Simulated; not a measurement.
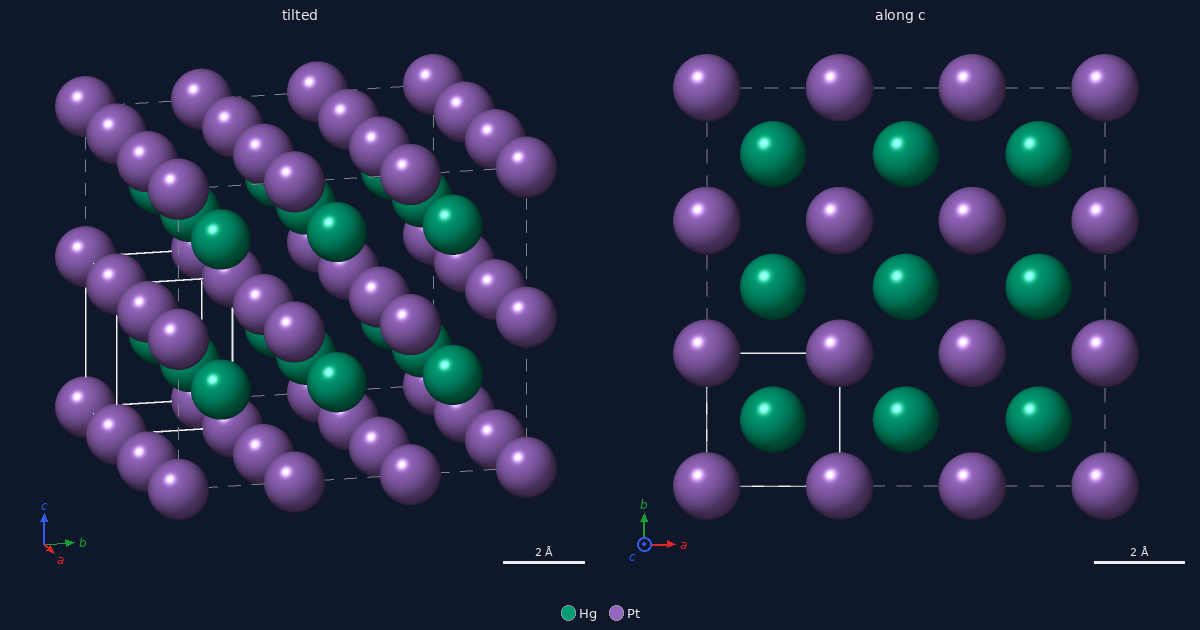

Crystal structure, spheres-only style, seen slightly off an axis and along the c axis. One conventional unit cell is drawn solid; the view covers 3×3×2 cells. Cell: a = 2.971 Å, b = 2.971 Å, c = 3.825 Å, α = 90.00°, β = 90.00°, γ = 90.00°.

What can be read from this drawing?

Formula: HgPt. Its lattice is primitive tetragonal, its space group P4mm (No. 99). The cell holds 2 atoms (1 Hg, 1 Pt), Z = 1. Each Hg atom is coordinated by eight Pt and four Hg (about 2.7 to 3.0 Å to Pt, 3.0 Å to Hg). Around each Pt lie eight Hg and four Pt (about 2.7 to 3.0 Å to Hg, 3.0 Å to Pt).

Its origin is a structure as deposited in the Crystallography Open Database. The cell was then strained or its atoms displaced on purpose. An electronic-structure calculation with the program was run on it.

At this level of theory the run's own cell isn't at rest (compressed, at 7 GPa and force components up to 1.8 eV/Å), so its distances can differ from those at equilibrium, the more so the softer the solid.

Timing: the PBEsol single point behind this (2 atoms in its input) took 26 s (wall time) on one thread of AMD EPYC 7R43 (Zen 3), with a peak memory of 0.55 GiB. The host was shared, so the time is rough. The program was a development build.
